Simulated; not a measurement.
Start from this file.

```xyz
12
Lattice="3.7886 0.0000 0.0000 -1.8943 3.2810 0.0000 0.0000 0.0000 18.5765" Properties=species:S:1:pos:R:3 pbc="T T T"
Ga    0.0000    0.0000    0.0496
Ga    0.0000    2.1873    3.0445
P     0.0000    2.1873    0.7664
As    1.8943    1.0937    3.8796
Ga    1.8943    1.0937    6.2418
Ga    0.0000    0.0000    9.2367
P     0.0000    0.0000    6.9586
As    0.0000    2.1873   10.0718
Ga    0.0000    2.1873   12.4340
Ga    1.8943    1.0937   15.4289
P     1.8943    1.0937   13.1508
As    0.0000    0.0000   16.2639
```

Q: Say what kind of structure these coordinates give.

A: The material is Ga2AsP. It takes space group R3m (No. 160) on a rhombohedral (trigonal R) lattice. Cell content 6 Ga, 3 As, 3 P; Z = 3. About every P there are four Ga in a tetrahedral arrangement at 2.28 to 2.30 Å. Each As atom has four Ga in a tetrahedral arrangement at 2.34 to 2.36 Å around it. Ga takes two kinds of site: 3a with three P and one As in a tetrahedral arrangement (2.30 Å to P, 2.36 Å to As); 3a with three As and one P in a tetrahedral arrangement (2.34 Å to As, 2.28 Å to P). The bonds build a three-dimensional framework.

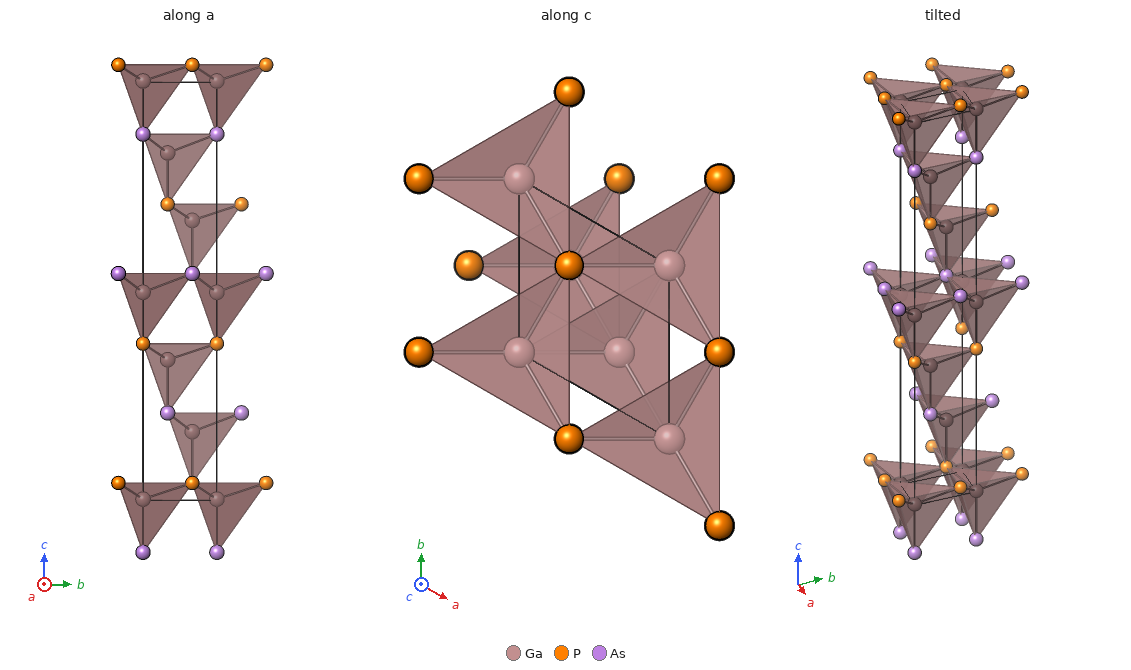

Drawn in the polyhedral manner and seen along the a axis, along the c axis and slightly off an axis. The lines enclose the conventional unit cell; boundary atoms appear with their images. Some neighbours outside the box are added.

The structure was taken from a structure listed in the Materials Project. It was relaxed with DFT PBEsol, scalar-relativistic, plane waves, PAW under a constraint or pressure on the cell, so some stress remains.

At this level of theory the cell isn't at rest (compressed, at 10 GPa), so its distances can differ from those at equilibrium, the more so the softer the solid.

Run time: the run behind this (4 atoms in its input) took 1.7 min on one thread of Intel Xeon Platinum 8488C (Sapphire Rapids), with a peak memory of 0.65 GiB. Launch command: `dft run input.yaml --threads 1 --pin off --max-ram 2560MiB --backend cpu --events-out ev --progress --plain --runs-dir out`. The host was shared, so the time is rough. The program was a development build.
